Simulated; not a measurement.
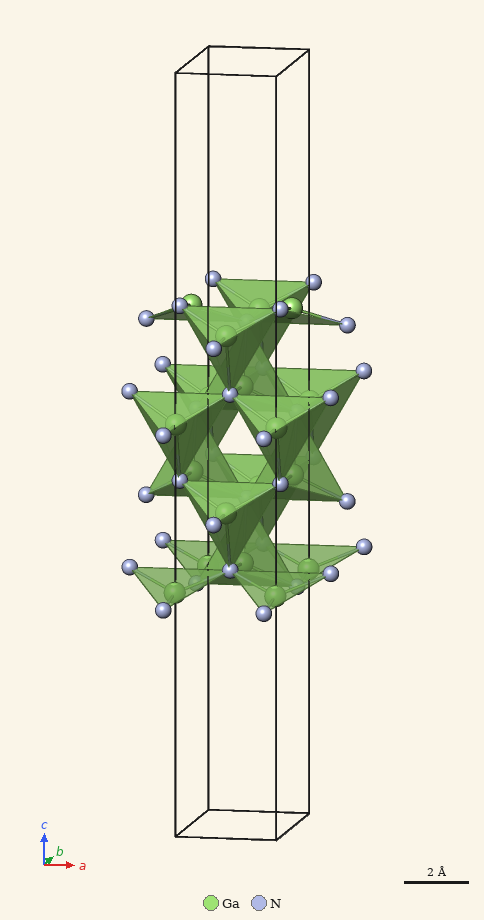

View from the side at a slight tilt, drawn as a polyhedral model. Lines trace the edges of the simulation cell. A few atoms beyond the faces are included.

GaN, a = 3.22 Å, b = 5.24 Å, c = 24.29 Å, α = 90.00°, β = 90.00°, γ = 90.00°.

Theory: DFT PBE, scalar-relativistic, plane waves, PAW. Numerical settings: a plane-wave cutoff of 420 eV, 8×5×1 k-points, Gaussian smearing of 0.05 eV, no spin polarisation.

What is the band gap, if any?

Answer. A semiconductor at this level, with a gap of 1.47 eV on the k-mesh (the true edges may lie between mesh points, so the gap can be somewhat smaller).

The structure comes from a structure based on an entry of the Materials Project, from which, or from its relaxed cell, a slab was cut. The atoms were relaxed in a fixed cell with DFT PBE, scalar-relativistic, plane waves, PAW.

Time and hardware: the PBE relaxation behind this (16 atoms in its input) took 2.7 min of wall time on 4 threads of Arm Neoverse V1, with a peak memory of 1.2 GiB. The host was shared with other jobs. The program was a development build.
